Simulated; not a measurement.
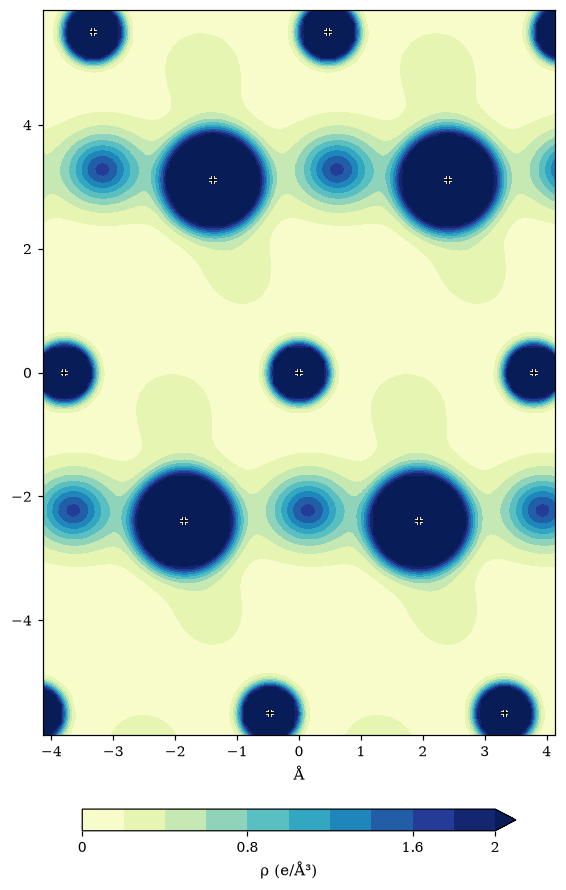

The valence pseudo-density on a plane through atoms (crosses mark nuclei in the plane).

All numbers below come from DFT PBE, scalar-relativistic, plane waves, PAW.

Candidates:
A. GaN, a = 4.55 Å, b = 4.55 Å, c = 4.55 Å, α = 90.00°, β = 90.00°, γ = 90.00°. Space group F-43m; a structure from a database of computed crystals, not necessarily the ambient phase.
B. LiTaO3, a = 7.58 Å, b = 7.58 Å, c = 7.58 Å, α = 86.44°, β = 86.44°, γ = 86.44°. Space group R3c; a structure from a database of computed crystals, not necessarily the ambient phase.
C. Ga16N16F (cell charge −1, with a compensating background) (cell with a defect), a = 7.88 Å, b = 7.88 Å, c = 7.88 Å, α = 109.47°, β = 109.47°, γ = 109.47°. 

### Which candidate gave the map?

Candidate B: LiTaO3 on the (11̄0) plane of the calculation cell, which holds Li and Ta.

Cost: 3 timed runs behind this (inputs of 2 to 40 atoms) took 4.3 s to 2.8 min of wall time each, on 1 to 4 threads of various Arm Neoverse and Intel Xeon processors. The hosts were shared, and the program was a development build.
